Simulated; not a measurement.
## A series of single points on Cu

System: Cu (P4/nmm, 2 atoms in the cell).
Method: DFT PBEsol, scalar-relativistic, plane waves, PAW, no spin polarisation.

The 6 runs differ only in the geometry, by a shift of atoms along one path in a fixed cell. The shift s is measured from run 4: Cu1 moves along the Cartesian direction (1.00, 0.00, 0.00), and Cu2 with it in fixed proportion. The structure derives from an entry of the Crystallography Open Database.

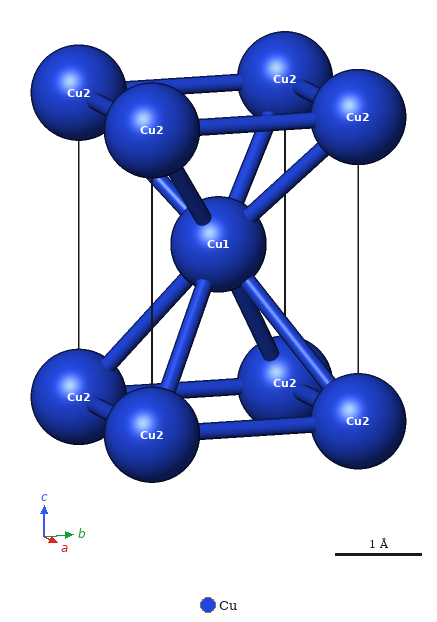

Figure 1. The structure of run 4 (ball-and-stick view of the cell of the calculation, seen slightly off an axis; atoms are numbered from 1 in the order of the input). An atom can appear more than once, as a periodic image.

**Input of run 4**
```yaml
crystal:
  lattice:
    - [0.0, -1.8075, -1.8075]
    - [0.0, 1.8075, -1.8075]
    - [3.615, 0.0, 0.0]
  atoms:
    - { symbol: Cu, position: [0.5, 0.5, 0.520746888] }
    - { symbol: Cu, position: [0.0, 0.0, -0.020746888] }
basis:
  ecutwfc: 420
kpoints:
  mp_grid: { grid: [18, 18, 14] }
hamiltonian:
  xc: pbesol
scf:
  occupations: { method: gaussian, width: 0.15 }
output:
  forces: true
  stress: true
  eigenvalues: true
```

Command:
```bash
dft run input.yaml --threads 2 --pin off --max-ram 5120MiB --backend cpu --events-out ev --progress --plain --runs-dir out
```

Run 3 differs from it as follows:
```diff
-    - { symbol: Cu, position: [0.5, 0.5, 0.520746888] }
-    - { symbol: Cu, position: [0.0, 0.0, -0.020746888] }
+    - { symbol: Cu, position: [0.5, 0.5, 0.510373444] }
+    - { symbol: Cu, position: [0.0, 0.0, -0.010373444] }
```

**Results, with one run withheld**

| run | shift s of Cu1 (Å) | free energy per atom, from the lowest run given (meV) | pressure (GPa) | force along the path (eV/Å) |
| --- | --- | --- | --- | --- |
| 1 | −0.3750 | 614.17 | 27.59 | 9.558 |
| 2 | −0.2250 | 112.31 | 1.90 | 4.101 |
| 3 | −0.0375 | ? | ? | ? |
| 4 | 0.0000 | 0.00 | −4.39 | −1.941 |
| 5 | 0.1500 | 312.11 | 12.52 | −6.621 |
| 6 | 0.1875 | 449.35 | 19.50 | −8.037 |

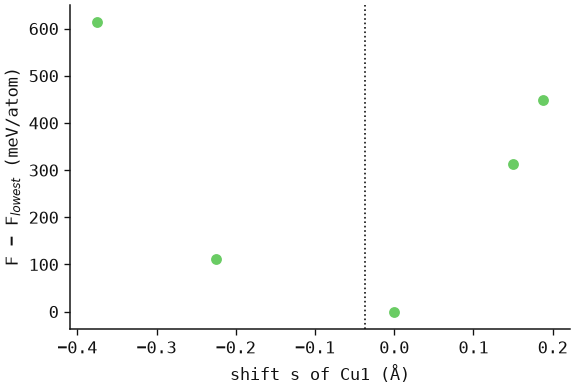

Figure 2. Free energy per atom of the runs given; the dotted line marks run 3.

What should run 3 give?

A cubic polynomial in the coordinate, fitted to the 5 runs given, misses them by at most 5.80 meV per atom. With x = s + 0.0525, it reads F = −41.209 + 360.48 x + 7146.4 x² − 833.92 x³ (meV per atom). At run 3 it gives −34.20 meV per atom, and the run itself gives −27.10. The slope of the fit gives a force −dF/ds of −1.149 eV/Å along the path (summed over the atoms that move), and the printed forces give −0.956 eV/Å. The fit has its minimum at s = −0.0776 Å. The fit misses that run by 7.10 meV per atom.

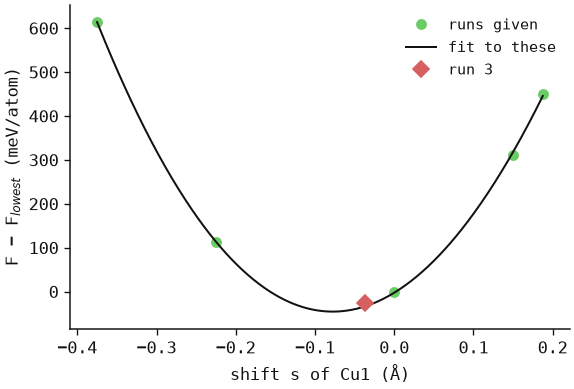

Figure 3. The fit and the withheld run.

**Output, shortened to warnings, some set-up lines, iterations and results (run 3)**
```
Basis set: ecut = 420 eV, 481 PW (Γ), exchange–correlation on 36×36×50 points (8 copies of the dense FFT grid, shifted against one another)
Symmetry: 16 space group operations
k-points: 440 of 4536
Initial density: superposition of atomic densities (neutral atoms: chi_scale 0, normalization atom), corrected by the library's trained network
[...]
SCF iter   1: F=—  HF=-13177.523022 eV  |F-HF|=—  |Δ(HF+E_count)|=         —  Δρ=2.08e-2  dr2=5.35e-2  ethr=1.77e-3  ⟨swp⟩=4.8  Hψ=36610  notcnv=0
SCF iter   2: F=—  HF=-13177.511619 eV  |F-HF|=—  |Δ(HF+E_count)|=   1.14e-2  Δρ=4.96e-3  dr2=3.44e-3  ethr=1.41e-4  ⟨swp⟩=2.4  Hψ=18257  notcnv=0  defer=14
SCF iter   3: F=—  HF=-13177.510914 eV  |F-HF|=—  |Δ(HF+E_count)|=   7.04e-4  Δρ=1.32e-3  dr2=2.44e-4  ethr=9.06e-6  ⟨swp⟩=1.1  Hψ=10121  notcnv=0  defer=14
SCF iter   4: F=—  HF=-13177.510826 eV  |F-HF|=—  |Δ(HF+E_count)|=   8.81e-5  Δρ=7.42e-5  dr2=4.68e-7  ethr=6.41e-7  ⟨swp⟩=2.4  Hψ=14466  notcnv=0  defer=14
SCF iter   5: F=—  HF=-13177.510825 eV  |F-HF|=—  |Δ(HF+E_count)|=   1.24e-6  Δρ=7.93e-6  dr2=3.89e-9  ethr=1.23e-9  ⟨swp⟩=2.0  Hψ=16666  notcnv=0  defer=14
SCF iter   6: F=-13177.510825 eV  HF=-13177.510825 eV  |F-HF|=3.64e-11  |Δ(HF+E_count)|=   1.01e-8  Δρ=4.50e-7  dr2=2.26e-11  ethr=1.02e-11  ⟨swp⟩=2.5  Hψ=33828  notcnv=0
SCF 1 converged in 6 iterations: F = -13177.510825 eV  dr2 = 2.26e-11
SCF converged after 6 iterations
Free energy (F): -13177.510825 eV
Harris-Foulkes:  -13177.510825 eV  (|F-HF|=3.64e-11)
Internal energy: -13177.504040 eV  (E = F + TS)
E sigma→0 (E₀):  -13177.507432 eV
Entropy (-TS):   -0.006785 eV (-3.393 meV/atom)
Fermi energy:    16.594275 eV
--- Per-component energies (eV) ---
  E_band       = -722.540471
  E_kinetic    = 600.168577
  E_local      = -8109.524666  (includes V_loc(G=0)·N_el)
  E_nonlocal   = 783.094368
  E_hartree    = 3566.648287
  E_xc         = -177.993448
  E_vxc        = -230.699871  (∫ρ·V_xc dr)
  E_paw        = -3252.672847  (= ΣΔE_a)
  E_vpaw       = -898.876413  (= ΣTr[D̂ρ^β])
  E_aug_tail   = 0.000566  (compensation charges beyond the density's cutoff)
  E_ewald      = -6587.637281
  E_core_change = 0.412404  (= ΣΔE_core)
  E_smearing   = -0.006785  (= −TS)
  E_closure    = 0.000000  (closes the sum)
  Σ components = -13177.510825   (vs F -13177.510825, Δ=0.00e0)
--- Forces (eV/Å), atoms counted from 1 ---
  atom   1  Cu    -0.47807620    -0.00000000     0.00000000
  atom   2  Cu     0.47807620     0.00000000     0.00000000
  max |Σ_I F_I| component: 5.55e-17 eV/Å
--- Stress (GPa, compression-positive) ---
       -6.231983       0.000000      -0.000000
        0.000000      -5.824686       0.000000
        0.000000       0.000000      -5.824686
  P = ⅓ Tr σ = -5.9605 GPa (-59.605 kbar)
```

Time and hardware: 6 timed runs behind this (PBEsol single point; inputs of 2 atoms) took 2.1 to 2.2 s of wall time each (median 2.1 s), on 2 threads of AMD EPYC 9R45 (Zen 5). The hosts were shared with other jobs. The program was a development build.
